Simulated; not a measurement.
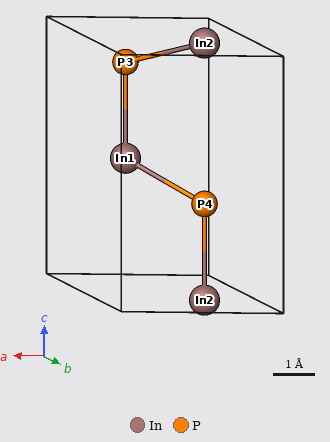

**Figure 1.** The starting structure (ball-and-stick view of the cell of the calculation, seen at an oblique angle; atoms are numbered from 1 in the order of the input). Near neighbours in the crystal (not all of them lie inside the picture): In has 4 P at 2.48 to 2.49 Å; P has 4 In at 2.48 to 2.49 Å.

**Run report: InP, geometry relaxation**

System: InP (P6₃mc, 4 atoms in the cell).
Method: DFT PBE, scalar-relativistic, plane waves, PAW, no spin polarisation.

The structure derives from a Materials Project entry. It belongs to a series of runs on one base structure; here: relaxed at 8 GPa. Figures and captions count atoms from 1; the log counts them from 0 in places.

## Output
```
Engine: dft, aarch64-unknown-linux-gnu
Pseudopotentials: kind: paw
Pseudopotential: In, paw, valence charge 13, recommended cutoff 420 eV (normal), In.paw
Pseudopotential: P, paw, valence charge 5, recommended cutoff 420 eV (normal), P.paw
Functional definition: PBE
  parameter kappa = 0.804
  parameter beta = 0.06672455060314922
  exchange = pbe_x(kappa = kappa, mu = beta*pi^2/3)
  correlation = pbe_c(beta = beta)
Crystal: 4 atoms, lattice volume = 94.651 Å³
Basis set: ecut = 420 eV, 1811 PW (Γ), exchange–correlation on 60×60×90 points (8 copies of the dense FFT grid, shifted against one another)
Bands: 22, of which v1, the nominal top of the filled ones, is band 18 counted from 1 (17 counted from 0)
Symmetry: 12 space group operations
Space group: P63mc (ITA 186), of the structure as read, at distance tolerance 4.6e-5 Å
k-points: 76 of 864 (time reversal used)
Non-local potential: In, projectors of the file, l = 0: 2, l = 1: 2, l = 2: 2, l = 3: 2
Non-local potential: P, projectors of the file, l = 0: 2, l = 1: 2, l = 2: 2
PAW form: soft (Blöchl's): semilocal exchange-correlation on the pseudo side does not see the compensation charge
PAW one-centre angular grid: In, 590 points (default); XC on 64 Gauss nodes
PAW one-centre angular grid: P, 110 points (default); XC on 64 Gauss nodes
Initial density: superposition of atomic densities (neutral atoms: chi_scale 0, normalization atom), corrected by the library's trained network
Initial wavefunctions: pseudopotential atomic-orbital guess
Functional: x = pbe(κ = 0.804, μ = 0.2195149727645171), c = pbe(β = 0.06672455060314922)
SCF iter   1: F=—  HF=-12707.731280 eV  |F-HF|=—  |Δ(HF+E_count)|=         —  Δρ=1.72e-3  dr2=5.72e-3  ethr=1.77e-3  ⟨swp⟩=8.1  Hψ=9746  notcnv=0
preconditioner: auto → Resta (q_TF=auto, 2.322 Å⁻¹)  ε∞=3.9  [insulator: Δε(μ)=1.112 eV  Ē_g=13.544 eV  σ=0.020 eV  W_gap=1.00  n_scr=22 (ndim 8)  ℏωp=22.9 eV  f_vac=0.024  D(μ)=0.00/eV (n_scr^D=0)  ε∞_Penn≈3.9]
SCF iter   2: F=—  HF=-12707.727305 eV  |F-HF|=—  |Δ(HF+E_count)|=   3.98e-3  Δρ=7.72e-4  dr2=9.52e-4  ethr=1.59e-5  ⟨swp⟩=2.8  Hψ=4147  notcnv=0
SCF iter   3: F=—  HF=-12707.727169 eV  |F-HF|=—  |Δ(HF+E_count)|=   1.36e-4  Δρ=2.48e-4  dr2=9.32e-5  ethr=2.64e-6  ⟨swp⟩=3.0  Hψ=3097  notcnv=0
SCF iter   4: F=—  HF=-12707.727192 eV  |F-HF|=—  |Δ(HF+E_count)|=   2.29e-5  Δρ=1.10e-4  dr2=1.58e-5  ethr=2.59e-7  ⟨swp⟩=2.0  Hψ=2165  notcnv=0
SCF iter   5: F=—  HF=-12707.727208 eV  |F-HF|=—  |Δ(HF+E_count)|=   1.57e-5  Δρ=2.09e-5  dr2=5.11e-7  ethr=4.39e-8  ⟨swp⟩=2.0  Hψ=2380  notcnv=0
SCF iter   6: F=-12707.727209 eV  HF=-12707.727209 eV  |F-HF|=5.12e-8  |Δ(HF+E_count)|=   6.89e-7  Δρ=3.72e-6  dr2=1.67e-8  ethr=2.78e-10  ⟨swp⟩=12.2  Hψ=13654  notcnv=0
SCF 1 converged in 6 iterations: F = -12707.727209 eV  dr2 = 1.67e-8
  greatest PAW one-centre occupation: 0.981 electrons in one spin orbital (limit 2), on the In atom at site 1 (counted from 0), in its partial waves of l = 2
relax step   1: F+E_penalty+E_count = -12707.72720877 eV  Δ(F+E_penalty+E_count) = +0.000e0 eV  max|allowed force component| = 1.923e-2 eV/Å  Δτ_max = 0.0000 Å  P = +8.550 GPa  Ω = 94.651 Å³  (6 SCF iters, dr2 threshold 1.00e-7 eV, accepted)
Crystal: 4 atoms, lattice volume = 95.393 Å³
Basis set: ecut = 420 eV, 1835 PW (Γ), exchange–correlation on 60×60×90 points (8 copies of the dense FFT grid, shifted against one another)
Initial density: handed on by an earlier stage of this run
Initial wavefunctions: those handed on with the density
iter 1 solved again at ethr=7.61e-7 eV; its pass at ethr=3.10e-3 eV (dr2=2.74e-4 eV) is discarded
SCF iter   1: F=—  HF=-12707.765023 eV  |F-HF|=—  |Δ(HF+E_count)|=         —  Δρ=4.18e-4  dr2=2.79e-4  ethr=7.61e-7  ⟨swp⟩=3.0  Hψ=10641  notcnv=0
preconditioner: auto → Resta (q_TF=auto, 2.319 Å⁻¹)  ε∞=3.9  [insulator: Δε(μ)=1.070 eV  Ē_g=13.506 eV  σ=0.020 eV  W_gap=1.00  n_scr=22 (ndim 8)  ℏωp=22.8 eV  f_vac=0.023  D(μ)=0.00/eV (n_scr^D=0)  ε∞_Penn≈3.9]
SCF iter   2: F=—  HF=-12707.764954 eV  |F-HF|=—  |Δ(HF+E_count)|=   6.88e-5  Δρ=1.95e-4  dr2=5.43e-5  ethr=7.61e-7  ⟨swp⟩=2.0  Hψ=2106  notcnv=0
SCF iter   3: F=—  HF=-12707.764951 eV  |F-HF|=—  |Δ(HF+E_count)|=   3.86e-6  Δρ=5.78e-5  dr2=4.55e-6  ethr=1.51e-7  ⟨swp⟩=2.0  Hψ=2228  notcnv=0
SCF iter   4: F=—  HF=-12707.764953 eV  |F-HF|=—  |Δ(HF+E_count)|=   2.88e-6  Δρ=1.87e-5  dr2=5.05e-7  ethr=1.26e-8  ⟨swp⟩=3.0  Hψ=3352  notcnv=0
SCF iter   5: F=-12707.764954 eV  HF=-12707.764954 eV  |F-HF|=7.01e-8  |Δ(HF+E_count)|=   3.44e-7  Δρ=5.83e-6  dr2=3.58e-8  ethr=1.11e-9  ⟨swp⟩=11.6  Hψ=13568  notcnv=0
SCF 2 converged in 5 iterations: F = -12707.764954 eV  dr2 = 3.58e-8
  greatest PAW one-centre occupation: 0.981 electrons in one spin orbital (limit 2), on the In atom at site 0 (counted from 0), in its partial waves of l = 2
relax step   2: F+E_penalty+E_count = -12707.76495381 eV  Δ(F+E_penalty+E_count) = -3.775e-2 eV  max|allowed force component| = 2.119e-3 eV/Å  Δτ_max = 0.0020 Å  P = +7.804 GPa  Ω = 95.393 Å³  energy of the carried Pulay correction = -2.063e-4 eV  (5 SCF iters, dr2 threshold 4.00e-7 eV, accepted)
Crystal: 4 atoms, lattice volume = 95.197 Å³
Basis set: ecut = 420 eV, 1823 PW (Γ), exchange–correlation on 60×60×90 points (8 copies of the dense FFT grid, shifted against one another)
iter 1 solved again at ethr=4.88e-8 eV; its pass at ethr=3.10e-3 eV (dr2=1.76e-5 eV) is discarded
SCF iter   1: F=—  HF=-12707.755348 eV  |F-HF|=—  |Δ(HF+E_count)|=         —  Δρ=1.02e-4  dr2=1.76e-5  ethr=4.88e-8  ⟨swp⟩=3.0  Hψ=10358  notcnv=0
preconditioner: auto → Resta (q_TF=auto, 2.320 Å⁻¹)  ε∞=3.9  [insulator: Δε(μ)=1.084 eV  Ē_g=13.510 eV  σ=0.020 eV  W_gap=1.00  n_scr=22 (ndim 8)  ℏωp=22.8 eV  f_vac=0.022  D(μ)=0.00/eV (n_scr^D=0)  ε∞_Penn≈3.9]
SCF iter   2: F=—  HF=-12707.755343 eV  |F-HF|=—  |Δ(HF+E_count)|=   5.48e-6  Δρ=4.69e-5  dr2=3.19e-6  ethr=4.88e-8  ⟨swp⟩=2.0  Hψ=2110  notcnv=0
SCF iter   3: F=—  HF=-12707.755342 eV  |F-HF|=—  |Δ(HF+E_count)|=   3.78e-7  Δρ=1.37e-5  dr2=2.38e-7  ethr=8.85e-9  ⟨swp⟩=2.0  Hψ=2265  notcnv=0
SCF iter   4: F=-12707.755342 eV  HF=-12707.755342 eV  |F-HF|=1.04e-8  |Δ(HF+E_count)|=   1.23e-7  Δρ=4.15e-6  dr2=2.57e-8  ethr=3.61e-10  ⟨swp⟩=11.4  Hψ=12587  notcnv=0
SCF 3 converged in 4 iterations: F = -12707.755342 eV  dr2 = 2.57e-8
relax step   3: F+E_penalty+E_count = -12707.75534234 eV  Δ(F+E_penalty+E_count) = +9.611e-3 eV  max|allowed force component| = 2.086e-3 eV/Å  Δτ_max = 0.0002 Å  P = +7.997 GPa  Ω = 95.197 Å³  energy of the carried Pulay correction = -1.520e-4 eV  (4 SCF iters, dr2 threshold 1.30e-7 eV, accepted)
Initial wavefunctions: pseudopotential atomic-orbital guess (no wavefunctions were taken with the density)
iter 1 solved again at ethr=2.79e-7 eV; its pass at ethr=3.10e-3 eV (dr2=1.00e-4 eV) is discarded
SCF iter   1: F=—  HF=-12707.755501 eV  |F-HF|=—  |Δ(HF+E_count)|=         —  Δρ=1.08e-5  dr2=3.24e-8  ethr=2.79e-7  ⟨swp⟩=4.0  Hψ=14724  notcnv=0
eigensolver tolerance schedule: the retry pair's looser diagonalisation over-reported the residual by 3100.76 of it (diagonalisation noise at 0.39 of the residual, at the tolerance the schedule requests for it); recorded, not acted on — ethr = c·dr2/N_el stays at c = 1.0e-1
preconditioner: auto → Resta (q_TF=auto, 2.320 Å⁻¹)  ε∞=3.9  [insulator: Δε(μ)=1.084 eV  Ē_g=13.511 eV  σ=0.020 eV  W_gap=1.00  n_scr=22 (ndim 8)  ℏωp=22.8 eV  f_vac=0.022  D(μ)=0.00/eV (n_scr^D=0)  ε∞_Penn≈3.9]
SCF iter   2: F=—  HF=-12707.755499 eV  |F-HF|=—  |Δ(HF+E_count)|=   1.85e-6  Δρ=5.83e-6  dr2=1.47e-8  ethr=8.99e-11  ⟨swp⟩=3.5  Hψ=3698  notcnv=0
SCF iter   3: F=—  HF=-12707.755499 eV  |F-HF|=—  |Δ(HF+E_count)|=   2.16e-7  Δρ=9.79e-7  dr2=1.74e-9  ethr=4.09e-11  ⟨swp⟩=2.4  Hψ=2650  notcnv=0
SCF iter   4: F=—  HF=-12707.755499 eV  |F-HF|=—  |Δ(HF+E_count)|=  6.73e-11  Δρ=6.03e-7  dr2=2.63e-10  ethr=4.83e-12  ⟨swp⟩=2.0  Hψ=2280  notcnv=0
SCF iter   5: F=-12707.755499 eV  HF=-12707.755499 eV  |F-HF|=1.09e-11  |Δ(HF+E_count)|=   1.95e-9  Δρ=1.15e-7  dr2=1.80e-11  ethr=1.00e-12  ⟨swp⟩=8.5  Hψ=9861  notcnv=0
SCF 4 converged in 5 iterations: F = -12707.755499 eV  dr2 = 1.80e-11
relax step   4: F+E_penalty+E_count = -12707.75549937 eV  Δ(F+E_penalty+E_count) = -1.570e-4 eV  max|allowed force component| = 2.096e-3 eV/Å  Δτ_max = 0.0000 Å  P = +7.997 GPa  Ω = 95.197 Å³  stress off target by 1.25e-2 GPa  SCF on the basis re-selected at this cell (its energy is not comparable with the rows above)  (5 SCF iters)
```

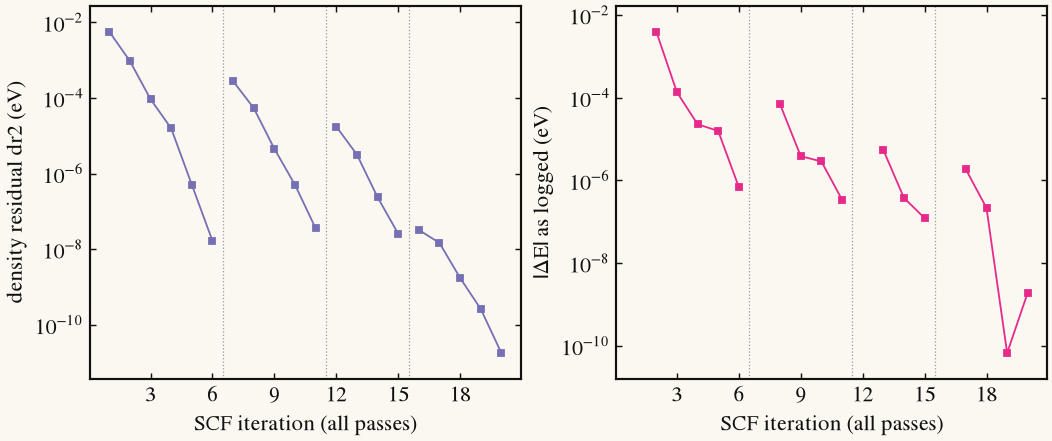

**Figure 2.** Convergence of the self-consistent field: density residual dr2 and size of the energy change against the SCF iteration. The dotted lines part the SCF passes of the relaxation: geometry steps, rejected trials and re-solves on a re-selected basis. The passes take 6, 5, 4 and 5 iterations.

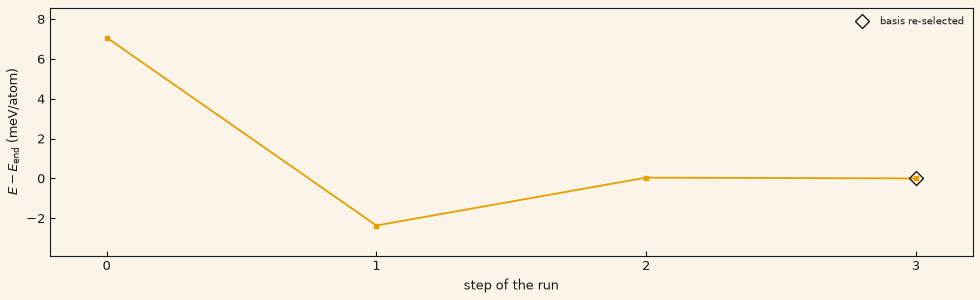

**Figure 3.** Progress of the relaxation, step by step (the first geometry is step 0 here and step 1 in the log). The atoms keep their places relative to the cell (all moves are under 0.005 Å). The volume changes by +0.6 %, with a = b 4.052 → 4.058 Å (+0.1 %), c 6.656 → 6.676 Å (+0.3 %). Among the contacts that change: In1–P4 2.484 → 2.490 Å. The space group stays P6_3mc (No. 186). The energy falls by 7.0 meV per atom in 2 geometry steps. The largest force component goes from 0.019 to 0.0021 eV/Å. Pressure: 8.55 GPa at the start and 8.00 GPa at the end. A last SCF at the same geometry on a re-selected plane-wave basis shifts the energy by next to nothing (0.0 meV per atom). (Atoms are counted from 1 in the order of the input.)

```
basis re-selected at this cell: Δ(F+E_penalty+E_count) = -1.570e-4 eV, ΔP = +0.000 GPa vs the last step (what re-selecting the basis moved, of the pressure what is left beyond the Pulay correction that the steps carried, after the strain that the cell walked since its last selection, with what the two solves' SCF thresholds leave and, on support functions, any second-order correction that the steps lacked; it is no measure of the basis error at this ecutwfc). This SCF's stress stands 1.25e-2 GPa from its target on what of the cell is left free (relax.cell.stress_tol is 8.00e-2 GPa) and its largest allowed force component is 2.10e-3 eV/Å (relax.f_tol is 8.00e-3 eV/Å): within both
SCF converged after 5 iterations
Free energy (F): -12707.755499 eV
Harris-Foulkes:  -12707.755499 eV  (|F-HF|=1.09e-11)
Internal energy: -12707.755499 eV  (E = F + TS)
E sigma→0 (E₀):  -12707.755499 eV
Fermi energy:    8.323370 eV
--- Per-component energies (eV) ---
  E_band       = -83.065770
  E_kinetic    = 631.414935
  E_local      = -2733.390941  (includes V_loc(G=0)·N_el)
  E_nonlocal   = 803.552826
  E_hartree    = 1081.257434
  E_xc         = -555.070857
  E_vxc        = -322.253136  (∫ρ·V_xc dr)
  E_paw        = -9450.643248  (= ΣΔE_a)
  E_vpaw       = -624.904294  (= ΣTr[D̂ρ^β])
  E_aug_tail   = 0.000059  (compensation charges beyond the density's cutoff)
  E_ewald      = -2484.875706
  E_smearing   = -0.000000  (= −TS)
  E_closure    = 0.000000  (closes the sum)
  Σ components = -12707.755499   (vs F -12707.755499, Δ=0.00e0)
--- Forces (eV/Å), atoms counted from 1 ---
  atom   1  In     0.00000000     0.00000000     0.00209636
  atom   2  In    -0.00000000    -0.00000000     0.00209636
  atom   3  P      0.00000000     0.00000000    -0.00209637
  atom   4  P      0.00000000    -0.00000000    -0.00209637
  max |Σ_I F_I| component: 2.25e-8 eV/Å
--- Stress (GPa, compression-positive) ---
        8.002355       0.000000       0.000000
       -0.000000       8.002355      -0.000000
        0.000000      -0.000000       7.987513
  P = ⅓ Tr σ = 7.9974 GPa (79.974 kbar)
--- Band table (eV; the first three rows and the last of 76) ---
  k-point 0: bands = ["-6.7355", "-6.5853", "-6.5760", "-6.5760", "-6.5487", "-6.5487", "-6.4221", "-6.4221", "-6.3808", "-6.3808", "-4.1969", "-2.2770", "1.6665", "6.6615", "6.6615", "7.6430", "7.7813", "7.7813", "8.8652", "9.1638", "11.7286", "11.7286"]
  k-point 1: bands = ["-6.7260", "-6.5961", "-6.5746", "-6.5746", "-6.5510", "-6.5510", "-6.4189", "-6.4189", "-6.3831", "-6.3831", "-4.1103", "-2.4937", "2.0315", "6.7237", "6.7237", "6.7756", "7.6886", "7.6886", "9.2368", "9.5459", "11.8006", "11.8006"]
  k-point 2: bands = ["-6.6998", "-6.6250", "-6.5706", "-6.5706", "-6.5569", "-6.5569", "-6.4104", "-6.4104", "-6.3898", "-6.3898", "-3.8572", "-2.9664", "2.9413", "5.4576", "6.9008", "6.9008", "7.4526", "7.4526", "9.4507", "9.9913", "12.0115", "12.0115"]
  k-point 75: bands = ["-6.7606", "-6.7606", "-6.5095", "-6.5095", "-6.5026", "-6.5026", "-6.4088", "-6.4088", "-6.4039", "-6.4039", "-1.6804", "-1.6804", "1.8192", "1.8192", "4.2305", "4.2305", "6.1689", "6.1689", "10.3929", "10.3929", "12.3939", "12.3939"]
--- Relaxed structure (3 steps of the walk, 3 accepted, 1 SCFs on fresh bases) ---
  F+E_penalty+E_count = -12707.75549937 eV   max|allowed force component| = 2.096e-3 eV/Å   (the final SCF, on the basis selected at the relaxed cell)
  cell:  # Å, volume = 95.1970 Å³
    - [4.057904352143187, 0.0, -7.13540378180026e-36]
    - [-2.0289521760715936, 3.5142482550834346, -3.4248099082182035e-34]
    - [5.859897182441218e-35, 4.922313633250623e-34, 6.6755831756172235]
  atoms:
    - { symbol: In, position: [0.6666666666666665, 0.33333333333333326, 0.5005907596971504] }
    - { symbol: In, position: [0.33333333333333326, 0.6666666666666665, 0.0005907596971503747] }
    - { symbol: P, position: [0.6666666666666665, 0.33333333333333326, 0.8744102403028495] }
    - { symbol: P, position: [0.33333333333333326, 0.6666666666666665, 0.3744102403028497] }
```

## Trajectory as extended XYZ (Å, eV, eV/Å), 4 frames, from step=1 to step=4
```
4
Lattice="4.0523 0.0000 0.0000 -2.0261 3.5094 0.0000 0.0000 0.0000 6.6558" Properties=species:S:1:pos:R:3:forces:R:3 step=1 energy=-12707.72721 pressure_GPa=8.55
In    2.0261    1.1698    3.3299    0.0000   0.0000   0.0192
In    0.0000    2.3396    0.0020    0.0000   0.0000   0.0192
P     2.0261    1.1698    5.8218    0.0000   0.0000  -0.0192
P     0.0000    2.3396    2.4939    0.0000   0.0000  -0.0192
4
Lattice="4.0603 0.0000 0.0000 -2.0302 3.5163 0.0000 0.0000 0.0000 6.6814" Properties=species:S:1:pos:R:3:forces:R:3 step=2 energy=-12707.76495 pressure_GPa=7.80
In    2.0302    1.1721    3.3448    0.0000   0.0000   0.0021
In    0.0000    2.3442    0.0041    0.0000   0.0000   0.0021
P     2.0302    1.1721    5.8421    0.0000   0.0000  -0.0021
P     0.0000    2.3442    2.5014    0.0000   0.0000  -0.0021
4
Lattice="4.0579 0.0000 0.0000 -2.0290 3.5142 0.0000 0.0000 0.0000 6.6756" Properties=species:S:1:pos:R:3:forces:R:3 step=3 energy=-12707.75534 pressure_GPa=8.00
In    2.0290    1.1714    3.3417    0.0000   0.0000   0.0021
In    0.0000    2.3428    0.0039    0.0000   0.0000   0.0021
P     2.0290    1.1714    5.8372    0.0000   0.0000  -0.0021
P     0.0000    2.3428    2.4994    0.0000   0.0000  -0.0021
4
Lattice="4.0579 0.0000 0.0000 -2.0290 3.5142 0.0000 0.0000 0.0000 6.6756" Properties=species:S:1:pos:R:3:forces:R:3 step=4 energy=-12707.75550 pressure_GPa=8.00
In    2.0290    1.1714    3.3417    0.0000   0.0000   0.0021
In    0.0000    2.3428    0.0039    0.0000   0.0000   0.0021
P     2.0290    1.1714    5.8372    0.0000   0.0000  -0.0021
P     0.0000    2.3428    2.4994    0.0000   0.0000  -0.0021
```

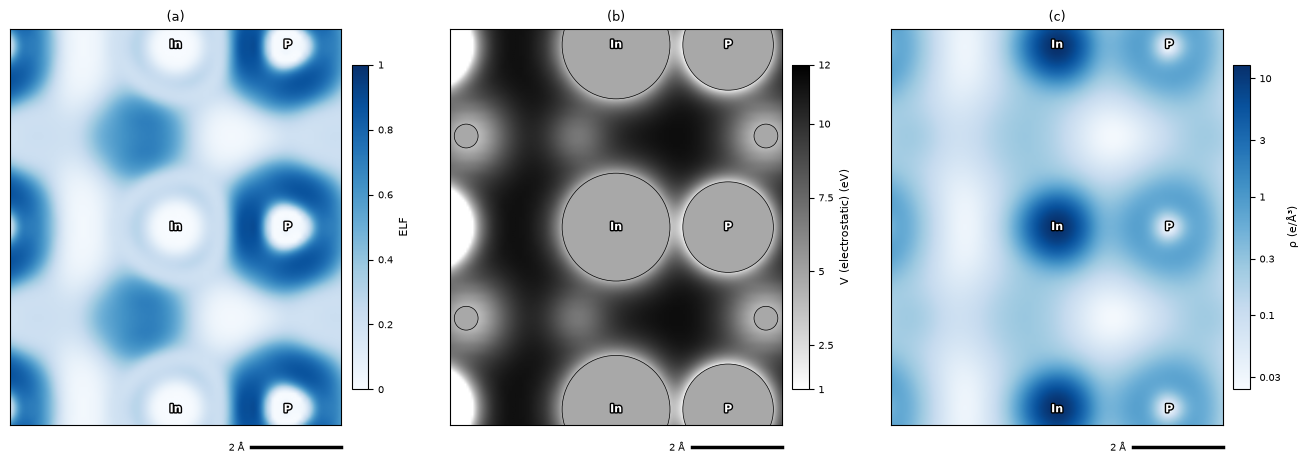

**Figure 4.** (a) electron localisation function; (b) electrostatic potential energy of an electron; (c) valence charge density (pseudo) on the (11̄0) plane of the conventional cell. Grey discs, where drawn, cover atomic cores. The section cuts through In and P sites. In–P (2.50 Å): the density is about 0.49 e/Å³ at the midpoint; the ELF is about 0.55 at the midpoint. Away from the nuclei the density in this plane falls to 0.03 e/Å³ at its lowest. Outside the cores the potential energy rises away from the atoms and is highest about 2.3 Å from the nearest atoms; outside the discs it spans about 10 eV, and its zero is arbitrary. The plotted fields are those of the smooth pseudo-waves, so they aren't physical inside the PAW spheres.

The run was set up as follows.

## Input file
```yaml
crystal:
  lattice:
    - [4.0522619862, 0.0, 0.0]
    - [-2.0261309931, 3.5093618229, 0.0]
    - [0.0, 0.0, 6.6557799171]
  atoms:
    - { symbol: In, position: [0.6666666667, 0.3333333333, 0.5003068131] }
    - { symbol: In, position: [0.3333333333, 0.6666666667, 0.0003068131] }
    - { symbol: P, position: [0.6666666667, 0.3333333333, 0.8746941869] }
    - { symbol: P, position: [0.3333333333, 0.6666666667, 0.3746941869] }
basis:
  ecutwfc: 420
kpoints:
  mp_grid: { grid: [12, 12, 6] }
hamiltonian:
  xc: pbe
scf:
  occupations: { method: gaussian, width: 0.02 }
output:
  forces: true
  stress: true
  eigenvalues: true
  write_density: true
  write_potential: true
  elf: true
  volumetric_format: npy
relax:
  adjacent_minimum: "off"
  f_tol: 0.008
  max_steps: 50
  cell: { stress_tol: 0.08, p_target: 8.0 }
```

Launched with:
```bash
dft run input.yaml --threads 1 --pin off --max-ram 2560MiB --backend cpu --events-out ev --progress --plain --runs-dir out
```

## Results in brief

```tsv
quantity	value
outcome	converged
space group (tolerance 0.01 Å)	P6₃mc (186)
electrons treated	36
free energy	−12707.7555 eV
Fermi energy	8.323 eV
gap on the k-point mesh	1.08 eV
pressure	8.00 GPa
final volume	95.20 Å³
largest force (length of the vector) at the end	0.002 eV/Å
final cell	a = 4.058 Å, b = 4.058 Å, c = 6.676 Å, α = 90.00°, β = 90.00°, γ = 120.00°
hardware	1 thread of Arm Neoverse N1, 24 GiB of memory available, shared host
wall time	1.9 min
peak memory	0.42 GiB
```

## Remarks

The cell was relaxed to the target pressure of the input; what is minimised is then the enthalpy E + pV.
